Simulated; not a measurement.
# Calculations on YSn₃

### A change

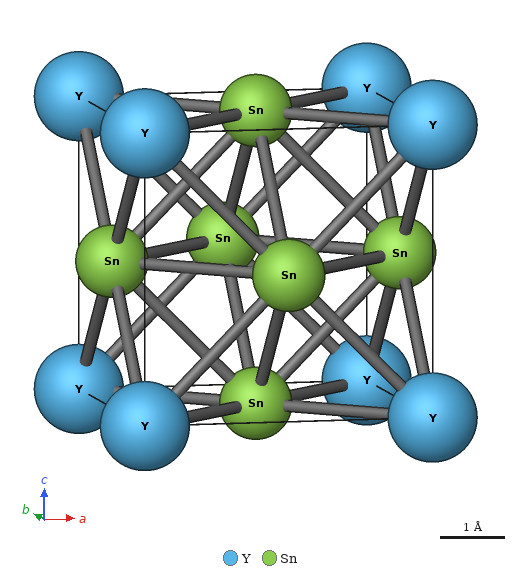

The starting point is a symmetric starting cell of YSn3. Style: ball-and-stick. Shown: the cell of the calculation, slightly off an axis.

The calculation used an electronic-structure code, DFT PBE, scalar-relativistic, plane waves, PAW. (plane-wave cutoff 420 eV; k-point mesh 10 × 10 × 10; occupations gaussian; smearing width 0.1 eV; no spin polarisation)

Change: All lengths are scaled by +3.8 % (volume +11.9 %), the atoms keeping their fractional coordinates. No relaxation follows. The starting cell wasn't computed here and needn't be at equilibrium, so the pressure needn't be due to the change alone.

**What is the effect?**

Among the bonded contacts that change: Sn–Y 3.299 → 3.426 Å, Sn–Sn 3.299 → 3.426 Å. The space group stays Pm-3m (No. 221). The pressure is −3.6 GPa (not all of it need come from the change, since the unchanged cell can be under pressure at this level too). All forces vanish by symmetry.

Drawn alike, the variant:

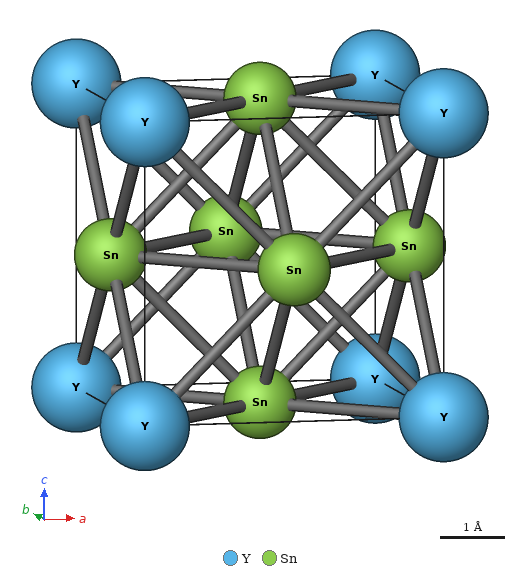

### A change

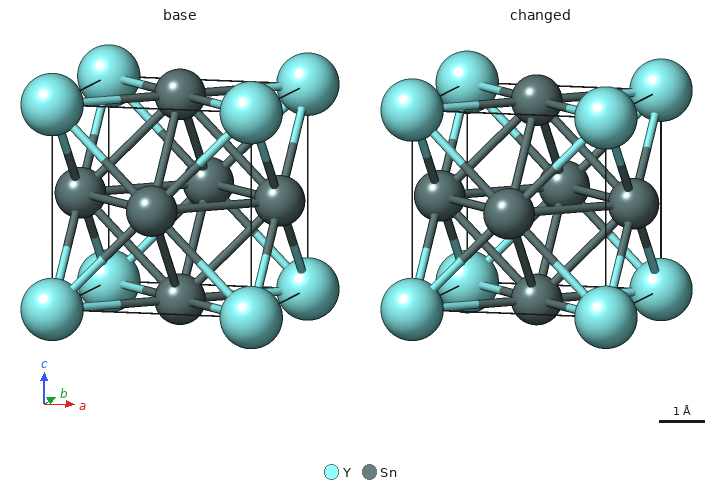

Left: a symmetric starting cell of YSn3. Right: the same structure after one change, at the same scale. The picture is a ball-and-stick view of the cell of the calculation, seen slightly off an axis.

Method: DFT PBEsol, scalar-relativistic, plane waves, PAW. (plane-wave cutoff 420 eV; k-point mesh 10 × 10 × 10; occupations gaussian; smearing width 0.1 eV; no spin polarisation)

### Which change leads from the left to the right?

All lengths are scaled by −2.7 % (volume −7.8 %), the atoms keeping their fractional coordinates. No relaxation follows. The starting cell wasn't computed here and needn't be at equilibrium, so the pressure needn't be due to the change alone.

### How do the computed properties respond?

The pressure is 5.2 GPa (not all of it need come from the change, since the unchanged cell can be under pressure at this level too). All forces vanish by symmetry. Among the bonded contacts that change: Sn–Y 3.299 → 3.211 Å, Sn–Sn 3.299 → 3.211 Å. The space group stays Pm-3m (No. 221).

### Distortion

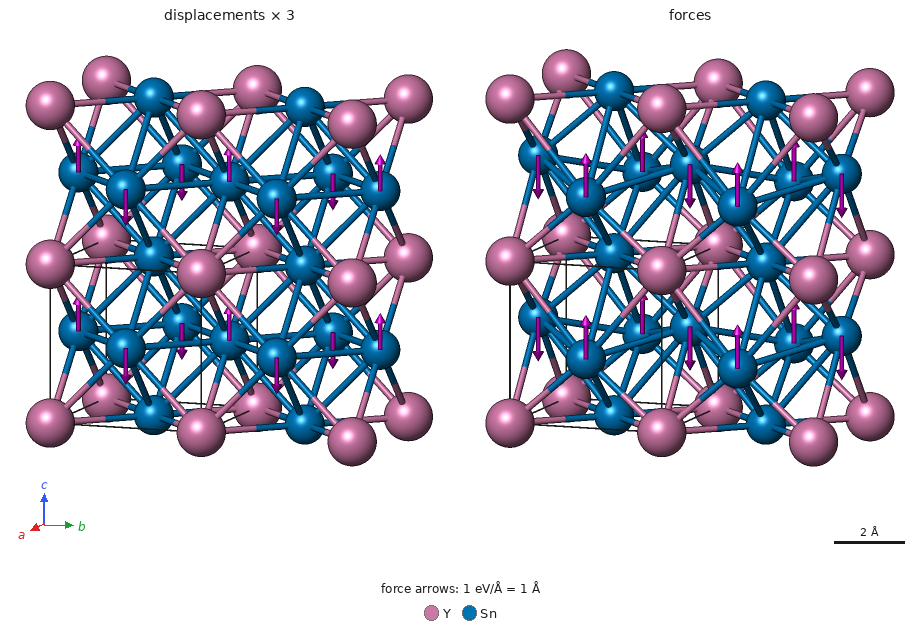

Left: a symmetric starting cell of YSn3, with purple arrows for the displacements applied to it (without the part that the change of the cell carries along). Right: the displaced structure with the computed forces. Besides, the cell is strained by +2.0 % along c and +0.5 % across it (volume +3.2 %). The picture is a ball-and-stick view of the cell of the calculation, repeated 1 × 2 × 2 with one cell outlined, seen slightly off an axis.

Level of theory: DFT PBE, scalar-relativistic, plane waves, PAW. Set-up: plane-wave cutoff 420 eV; k-point mesh 8 × 8 × 8; occupations gaussian; smearing width 0.1 eV; no spin polarisation.

Where do the forces point?

The Sn atoms are displaced by 0.36 Å relative to the cell. No relaxation follows. The starting cell wasn't computed here and needn't be at equilibrium, so the pressure needn't be due to the change alone. The pressure is 2.7 GPa (not all of it need come from the change, since the unchanged cell can be under pressure at this level too). The principal stresses (compression positive) are 2.0 GPa along c and 3.1 GPa across it. The largest forces, 1.3 eV/Å, act on 2 Sn atoms of the calculation's cell. The forces point straight back along the displacements (cosine −1.00). Near-neighbour distances before and after: Sn–Y 3.299 → 3.096 to 3.608 Å, Sn–Sn 3.299 → 3.096 to 3.608 Å. The space group (tolerance 0.01 Å) goes from Pm-3m (No. 221) to P-4m2 (No. 115).

Wall time of the runs with 4 atoms in the input: PBEsol single point, 6.5 s; PBE single point (2 runs), 8.9 to 15 s each. They ran on one thread (processor not recorded). The times give a sense of scale, and aren't a controlled comparison. The program was a development build.
